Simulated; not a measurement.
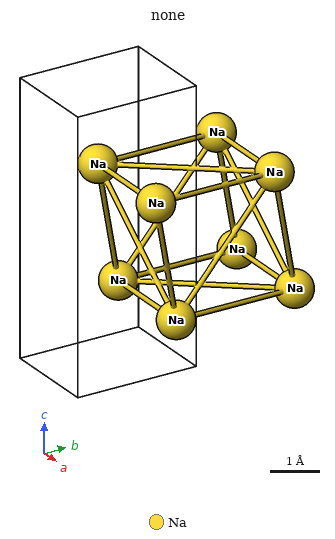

Solid Na (set up in P6_3/mmc), relaxed (cell and atoms) with several dispersion corrections. The picture shows the result with none. A ball-and-stick model of the cell of the calculation, repeated 2 × 2 × 1 with one cell outlined, seen slightly off an axis.

Computed with an electronic-structure code: PBEsol, built-in PAW. Set-up: plane-wave cutoff 420 eV; k-point mesh 8 × 8 × 5; occupations fermi-dirac; smearing width 0.05 eV; no spin polarisation; cell and atoms relaxed; force threshold 0.01 eV/Å.

```json
{"dispersion correction": "none", "volume (Å³/atom)": "36.278", "a (Å)": "3.738", "c (Å)": "5.997"}
{"dispersion correction": "D4", "volume (Å³/atom)": "36.094", "a (Å)": "3.731", "c (Å)": "5.986"}
{"dispersion correction": "D3(BJ)-ATM", "volume (Å³/atom)": "33.308", "a (Å)": "3.633", "c (Å)": "5.827"}
{"dispersion correction": "D3(BJ)", "volume (Å³/atom)": "?", "a (Å)": "?", "c (Å)": "?"}
```

### One row is withheld. What does the calculation give there?

With D3(BJ) the volume is the smallest of the series, below D3(BJ)-ATM (33.308). The calculation gives 33.078 Å³/atom (a = 3.624 Å, c = 5.816 Å). In order of volume: D3(BJ) < D3(BJ)-ATM < D4 < none; the spread is 9.7 %.

Timing: 4 timed runs behind this (inputs of 2 atoms) needed 3.4 to 4 s of wall time each, on 2 threads of Arm Neoverse V2. Of these: PBEsol+D4 cell relaxation, 3.4 s; PBEsol cell relaxation, 3.6 s; PBEsol+D3(BJ) cell relaxation, 3.9 s. This isn't a like-for-like benchmark. The hosts were shared, so the times are rough. The program was a development build.
